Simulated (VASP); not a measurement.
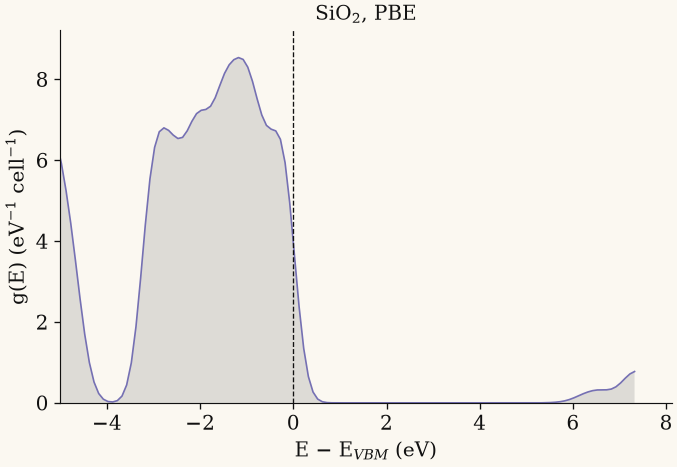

Density of states. Energies are counted from the top of the valence band. The DOS curve is built from the levels of the k mesh with Gaussians 0.55 eV wide, which also blur the band edges; ripples of that width can come from the mesh.

System: SiO2, space group P3_121, 9 atoms in the cell.

```cif
data_structure
_symmetry_space_group_name_H-M 'P 1'
_symmetry_Int_Tables_number 1
_cell_length_a 4.9493
_cell_length_b 4.9493
_cell_length_c 5.4444
_cell_angle_alpha 90.000
_cell_angle_beta 90.000
_cell_angle_gamma 120.000
_cell_volume 115.50
loop_
_atom_site_label
_atom_site_type_symbol
_atom_site_fract_x
_atom_site_fract_y
_atom_site_fract_z
_atom_site_occupancy
Si1 Si 0.53018 0.00000 0.33333 1
Si2 Si 0.00000 0.53018 0.66667 1
Si3 Si 0.46982 0.46982 0.00000 1
O1 O 0.14505 0.41279 0.88150 1
O2 O 0.58721 0.73226 0.21483 1
O3 O 0.26774 0.85495 0.54817 1
O4 O 0.41279 0.14505 0.11850 1
O5 O 0.73226 0.58721 0.78517 1
O6 O 0.85495 0.26774 0.45183 1
```

VASP; PBE, VASP PAW PBE potentials, release 64 (Si, O), no spin polarisation, no spin-orbit coupling, 6×6×5 k mesh, 520 eV cutoff, Gaussian smearing of 0.03 eV.

**Is there a gap at the Fermi level, and how wide?**

There is a gap; over the k points computed it is 5.82 eV (indirect; the smallest direct gap on the k mesh is 6.13 eV).

LDA, GGA and most meta-GGA functionals understate gaps. The cell was derived from a database entry in an earlier step, so it needn't be the measured one.

Time and hardware: the PBE band structure behind this (9 atoms in its input) took 77 s of wall time on 4 MPI ranks of Intel Xeon 6975P-C (Granite Rapids). Command: `mpirun -np 4 vasp_std > vasp.out`. The host was shared with other jobs.
